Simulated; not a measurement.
Input file:

```
crystal:
  lattice:
    - [-3.9797267063, 3.9797267063, 3.9797267063]
    - [3.9797267063, -3.9797267063, 3.9797267063]
    - [3.9797267063, 3.9797267063, -3.9797267063]
  atoms:
    - { symbol: Ti, position: [0.5, 0.5, 0.0] }
    - { symbol: Ti, position: [0.0, 0.0, 0.0] }
    - { symbol: Ti, position: [0.0, 0.5, 0.5] }
    - { symbol: Ti, position: [0.5, 0.0, 0.5] }
    - { symbol: Al, position: [0.25, 0.25, 0.5] }
    - { symbol: Al, position: [0.75, 0.75, 0.5] }
    - { symbol: Al, position: [0.75, 0.25, 0.0] }
    - { symbol: Al, position: [0.25, 0.75, 0.0] }
    - { symbol: Al, position: [0.25, 0.5, 0.25] }
    - { symbol: Al, position: [0.75, 0.0, 0.25] }
    - { symbol: Al, position: [0.75, 0.5, 0.75] }
    - { symbol: Al, position: [0.25, 0.0, 0.75] }
    - { symbol: Al, position: [0.5, 0.25, 0.25] }
    - { symbol: Al, position: [0.0, 0.75, 0.25] }
    - { symbol: Al, position: [0.0, 0.25, 0.75] }
    - { symbol: Al, position: [0.5, 0.75, 0.75] }
    - { symbol: H, position: [0.2636397249, 0.2759316122, 0.0038802389] }
basis:
  ecutwfc: 420
  xc_grid: 2
kpoints:
  mp_grid: { grid: [4, 4, 4], shift: [0.5, 0.5, 0.5] }
hamiltonian:
  xc: pbe
scf:
  occupations: { method: gaussian, width: 0.1 }
output:
  forces: true
  stress: false
  eigenvalues: true
  write_density: true
  write_potential: true
  elf: true
  volumetric_format: npy
relax:
  adjacent_minimum: "off"
  f_tol: 0.02
  max_steps: 60
```

Command:

```sh
dft run input.yaml --threads 4 --pin off --max-ram 10240MiB --backend cpu --events-out ev --progress --plain --runs-dir out
```

The fields are those of the run's last geometry, not of the input's.

Computed without spin polarisation.

The calculation used an electronic-structure code, DFT PBE, scalar-relativistic, plane waves, PAW.

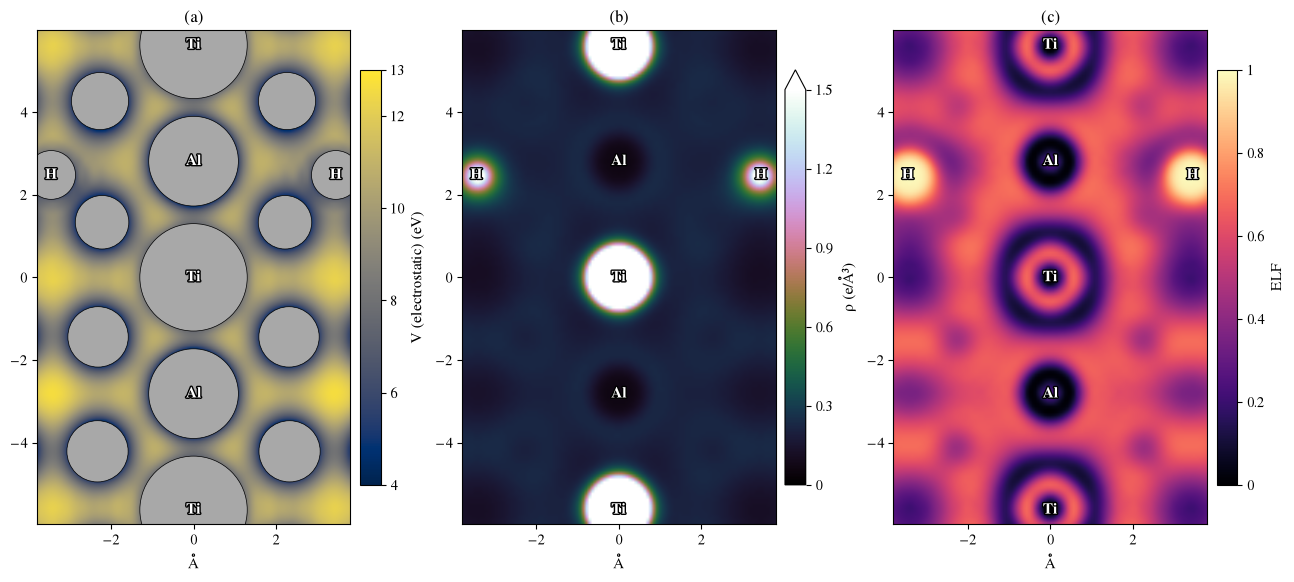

Ti4Al12H (cell with a defect). (a) electrostatic potential energy of an electron; (b) valence electron density; (c) ELF on the (110) plane of the calculation cell. Grey discs cover the atomic cores in the potential map.

The density is the valence pseudo-density of a PAW calculation; it isn't the true density close to the nuclei.

Question: Describe what can be read from this map.

Answer: Atoms in the plane: Ti, Al and H.
Atoms just off the plane (Al, 0.8 Å away) can leave unmarked features too.
Ti–Al (2.81 Å): ρ at the midpoint is about 0.21 e/Å³; the ELF is about 0.35 at the midpoint.
Between the atoms the lowest density in this plane is 0.11 e/Å³.
The features right at Ti lie inside the PAW spheres, where the map follows smoothed inner orbitals and isn't to be read closely.
Outside the cores the potential energy rises away from the atoms and is highest about 1.9 Å from the nearest atoms; its zero is arbitrary.

Question: Metal or insulator at this level of theory?

Answer: It has no gap at the Fermi level in this calculation.

The PBE relaxation behind this (17 atoms in its input) needed 2.4 min of wall time on 4 threads of Intel Xeon at 2.5 GHz (Skylake/Cascade Lake), with a peak memory of 0.95 GiB. The host was shared with other jobs. The program was a development build.
